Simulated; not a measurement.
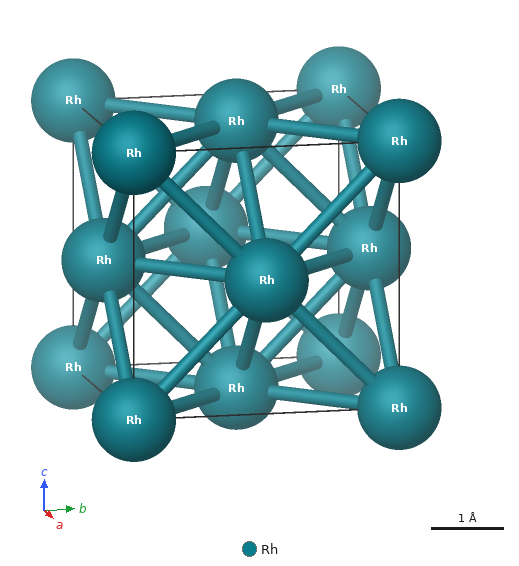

This is a symmetric starting cell of Rh. The picture is a ball-and-stick view of the conventional cell (4 times the calculation's cell), seen slightly off an axis. Lengths and directions refer to the drawn axes.

The calculation used DFT PBE, scalar-relativistic, plane waves, PAW. Settings: plane-wave cutoff 420 eV; k-point mesh 18 × 18 × 18; occupations gaussian; smearing width 0.1 eV; no spin polarisation.

The variant: The cell is strained by +14.2 % along [1 1 1] and −3.8 % across it (volume +5.7 %), the atoms keeping their fractional coordinates. No relaxation follows. The starting cell wasn't computed here and needn't be at equilibrium, so the pressure needn't be due to the change alone.

Input
```yaml
crystal:
  lattice:
    - [0.228186, 2.0577243015, 2.0577243015]
    - [2.0577243015, 0.228186, 2.0577243015]
    - [2.0577243015, 2.0577243015, 0.228186]
  atoms:
    - { symbol: Rh, position: [0.0, 0.0, 0.0] }
basis:
  ecutwfc: 420
kpoints:
  mp_grid: { grid: [18, 18, 18] }
hamiltonian:
  xc: pbe
scf:
  occupations: { method: gaussian, width: 0.1 }
output:
  forces: true
  stress: true
  eigenvalues: true
```

Launched with:
```bash
dft run input.yaml --threads 1 --pin off --max-ram 1331MiB --backend cpu --events-out ev --progress --plain --runs-dir out
```

### What is the effect?

The pressure is 1.8 GPa (not all of it need come from the change, since the unchanged cell can be under pressure at this level too). The principal stresses (compression positive) are −30.7 GPa along [1 1 1] and 18.0 GPa across it. All forces vanish by symmetry. Some distances before and after: Rh–Rh 2.689 → 2.587 to 2.919 Å. The space group (tolerance 0.01 Å) goes from Fm-3m (No. 225) to R-3m (No. 166).

The changed structure in the same view:

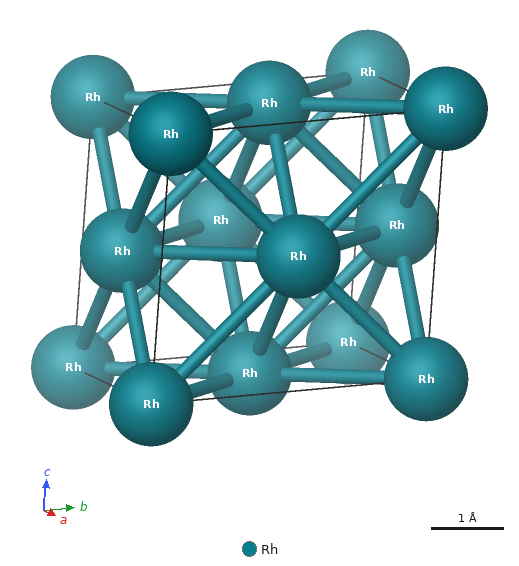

Timing: the PBE single point behind this took 13 s of wall time on one thread (processor not recorded). The program was a development build.
